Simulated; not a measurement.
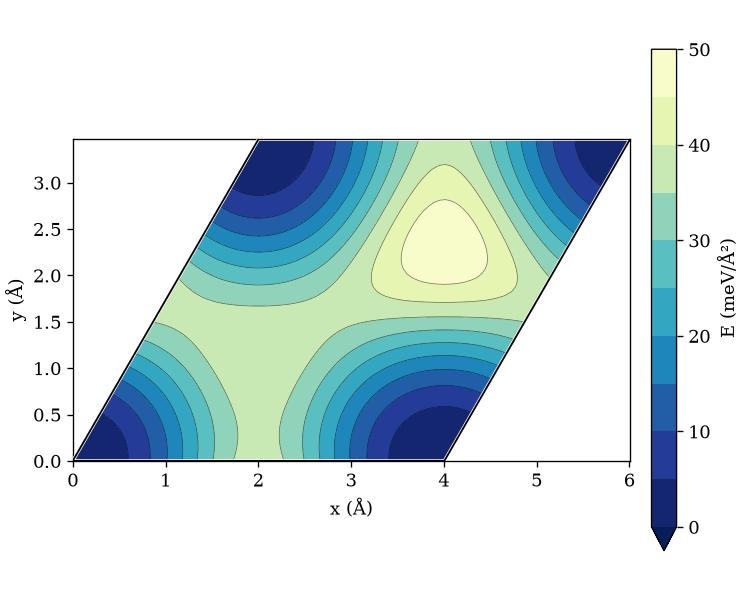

ZnCdS2 (P3m1, No. 156; 8 atoms in the cell). 
- Gamma surface: rigid slide across a plane, one fault a cell; the plane is (0 0 1) of the conventional cell, and the faces at the cut hold Cd and S.
- Places are given modulo a cell vector. The map is drawn in real space over the plane of the slide.
- Nothing is relaxed (rigid halves, spacing across the cut fixed).
- The grid has 9 × 9 points; 19 points were computed and 62 follow by symmetry.
- All energies are given in meV/Å² relative to the lowest grid point.
- Level of theory: DFT PBE, scalar-relativistic, plane waves, PAW. Settings: cutoff 520 eV, k-mesh 8×8×2 in the order of the run's cell vectors, gaussian smearing 0.05 eV, no spin polarisation.

Drawn: filled contours, the outline of one cell of the plane. Between grid points the surface is interpolated.

The lowest grid point is at (0/9, 0/9) of the cell vectors. It is the only kind of minimum in the scanned range. The highest grid point, (6/9, 6/9) of the cell vectors, lies 49.3 meV/Å² above the lowest. On the interpolated surface the easiest way out of the lowest well to its copy in the next cell or period passes a barrier of about 37 meV/Å². The gap on the k-mesh is 1.3 eV at the lowest point and runs from 0.8 to 1.3 eV over the map.

The level of theory is changed to DFT LDA, scalar-relativistic, plane waves, PAW; with it change the cell, relaxed at the new level (first cell vector 3.885 Å, before 4.006 Å), the gap across the cut 2.48 Å (before 2.56 Å).

### How does the landscape change?

The lowest place stays at (0/9, 0/9) of the cell vectors. The span from the lowest to the highest grid point grows from 49.3 to 55.3 meV/Å². The easiest pass out of the lowest well goes from about 37 to about 40 meV/Å² on the interpolated surfaces. In the new map: the gap on the k-mesh is 1.3 eV at the lowest point and runs from 0.8 to 1.3 eV over the map.

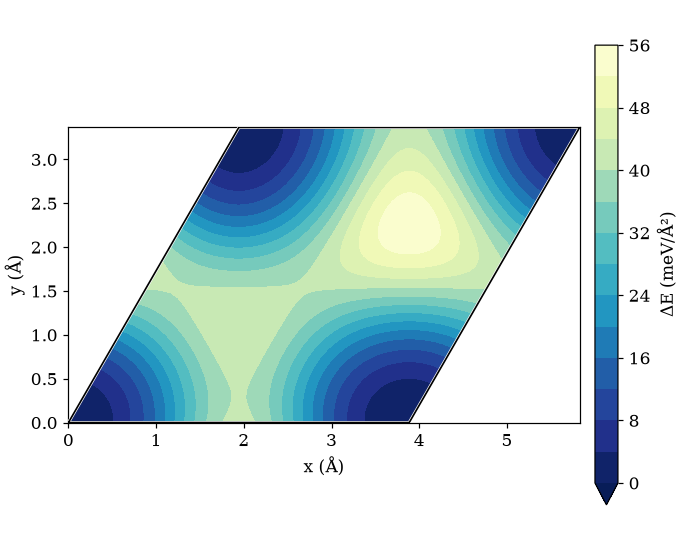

The map after the change, on a colour scale of its own. Drawn: filled contours, the outline of one cell of the plane. Between grid points the surface is interpolated.

Timing: of two timed runs behind this (inputs of 8 atoms), the shorter took 9.7 min of wall time and the longer 11 min, on 2 threads of Arm Neoverse V1 or Intel Xeon Platinum 8259CL (Skylake/Cascade Lake). Launch command: `dft run input.yaml --threads 2 --pin off --max-ram 4096MiB --backend cpu --events-out ev --progress --plain --runs-dir out`. The hosts were shared with other jobs. The program was a development build.
